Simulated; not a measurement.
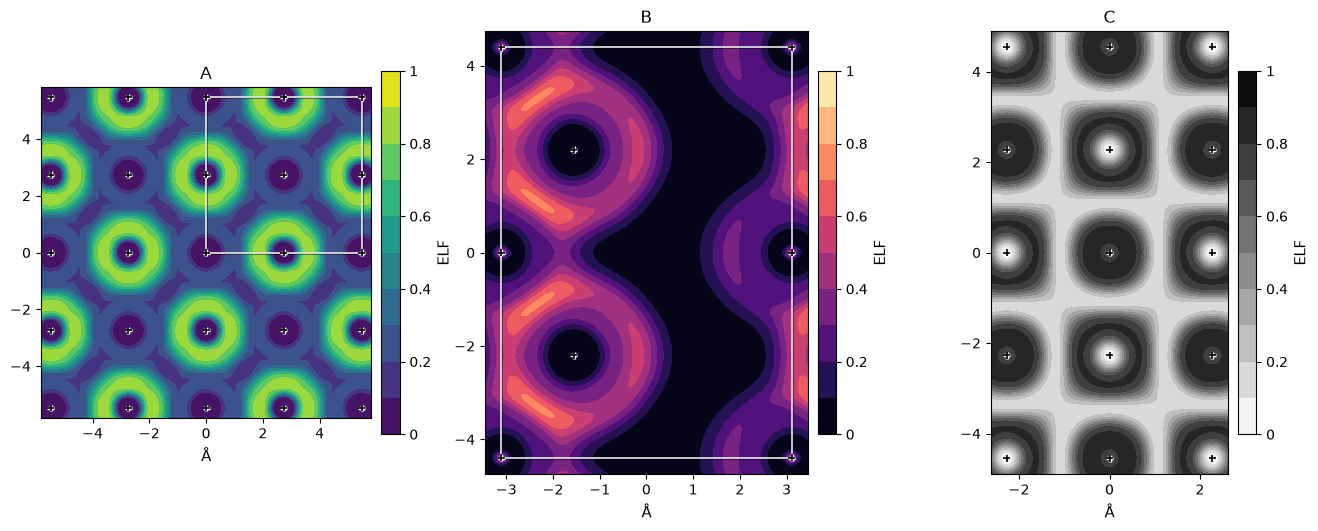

The ELF of 3 systems, each on a plane through atoms (crosses mark nuclei in the plane).

Theory: DFT PBE, scalar-relativistic, plane waves, PAW.

System 1: InP, the (100) plane of the conventional cell. Space group Fm-3m; computed pressure about 3 GPa in this cell.

```
In P
1.0
     5.47503    0.00000    0.00000
     0.00000    5.47503    0.00000
     0.00000    0.00000    5.47503
In P
4 4
Direct
  0.00000 0.00000 0.00000
  0.50000 0.50000 0.00000
  0.50000 0.00000 0.50000
  0.00000 0.50000 0.50000
  0.50000 0.00000 0.00000
  0.00000 0.50000 0.00000
  0.00000 0.00000 0.50000
  0.50000 0.50000 0.50000
```

System 2: HfN, the (100) plane of the conventional cell. Space group Fm-3m; computed without spin polarisation.

```
CELL_PARAMETERS angstrom
4.54779 0.00000 0.00000
0.00000 4.54779 0.00000
0.00000 0.00000 4.54779
ATOMIC_POSITIONS crystal
Hf 0.00000 0.00000 0.00000
Hf 0.50000 0.50000 0.00000
Hf 0.50000 0.00000 0.50000
Hf 0.00000 0.50000 0.50000
N 0.50000 0.00000 0.00000
N 0.00000 0.50000 0.00000
N 0.00000 0.00000 0.50000
N 0.50000 0.50000 0.50000
```

System 3: GaSb, the (101) plane of the conventional cell. Space group F-43m.

Question: Which map belongs to which system?

Answer: Panel A is system 1, InP: the plane holds In and P. In–P (2.74 Å): the ELF peaks at about 0.85 in the valence shell of P, 0.9 Å from its nucleus, and drops to about 0.20 between the two atoms. Panel B is system 3, GaSb: the plane holds Ga and Sb. Ga–Sb (2.69 Å): the ELF peaks at about 0.70 between the atoms. Panel C is system 2, HfN: the plane holds Hf and N. Hf–N (2.27 Å): the ELF peaks at about 0.80 in the valence shell of N, 0.7 Å from its nucleus, and is about 0.15 at the midpoint; no localised pair shows between them.

Timing: 3 timed runs behind this (PBE cell relaxation; inputs of 2 atoms) took 9.5 to 27 s of wall time each, on 1 to 2 threads of various AMD EPYC, Arm Neoverse and Intel Xeon processors. Launch command of the longest: `dft run input.yaml --threads 1 --pin off --max-ram 2560MiB --backend cpu --events-out ev --progress --plain --runs-dir out`. The hosts were shared, so the times are rough. The program was a development build.
